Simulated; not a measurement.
Input of the run:

```
crystal:
  lattice:
    - [2.8362844922, 0.0, 0.0]
    - [-1.4181422461, 2.4562944226, 0.0]
    - [0.0, 0.0, 35.3137615421]
  atoms:
    - { symbol: Al, position: [0.3333333333, 0.6666666667, 0.2406993656] }
    - { symbol: Al, position: [0.0, 0.0, 0.3066945262] }
    - { symbol: Al, position: [0.6666666667, 0.3333333333, 0.3726896867] }
    - { symbol: Al, position: [0.0, 0.0, 0.4386848473] }
    - { symbol: Al, position: [0.3333333333, 0.6666666667, 0.5041562492] }
    - { symbol: Al, position: [0.0, 0.0, 0.5704373706] }
    - { symbol: Al, position: [0.6666666667, 0.3333333333, 0.6367922409] }
    - { symbol: Al, position: [0.0, 0.0, 0.7041304592] }
    - { symbol: O, position: [0.0, 0.0, 0.7573674953] }
basis:
  ecutwfc: 420
kpoints:
  mp_grid: { grid: [12, 12, 1] }
hamiltonian:
  xc: pbesol
scf:
  occupations: { method: gaussian, width: 0.1 }
output:
  forces: true
  eigenvalues: true
  write_density: true
  write_potential: true
  elf: true
  volumetric_format: npy
relax:
  adjacent_minimum: "off"
  f_tol: 0.03
  max_steps: 70
  constraints: [{ sites: [0, 1, 2, 3] }]
efield:
  axis: 3
  dipole_correction: true
  ramp_width: 0.04
```

Launched with:
```bash
dft run input.yaml --threads 2 --pin off --max-ram 5120MiB --backend cpu --events-out ev --progress --plain --runs-dir out
```

What does the potential across the slab give for the work function?

The work function is 9.75 eV at the right face and 4.13 eV at the left. The vacuum level is 5.62 eV higher at the right than at the left, so the slab carries a dipole along its normal; the ramp in the vacuum, at or near the edge of the plot, is the dipole correction that keeps each side flat. The outermost atoms are 17.9 Å apart, which leaves 17.4 Å of vacuum in a cell 35.3 Å high.

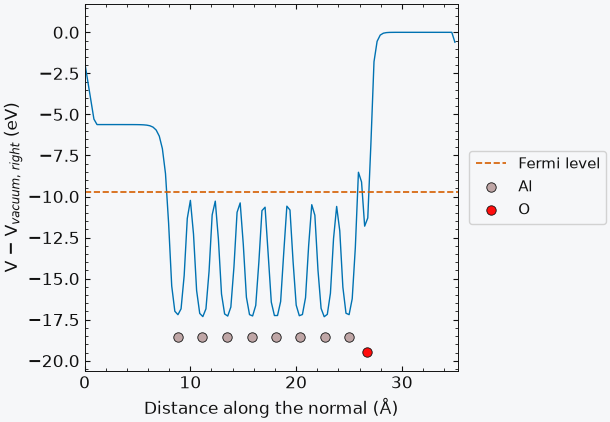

Plane-averaged electrostatic potential energy of an electron across the slab; circles at the bottom mark the heights of the atoms (positions after relaxation).

Cost: the PBEsol relaxation behind this (9 atoms in its input) took 48 s on 2 threads of Intel Xeon at 2.7 GHz, with a peak memory of 0.5 GiB. The host was shared, and the program was a development build.
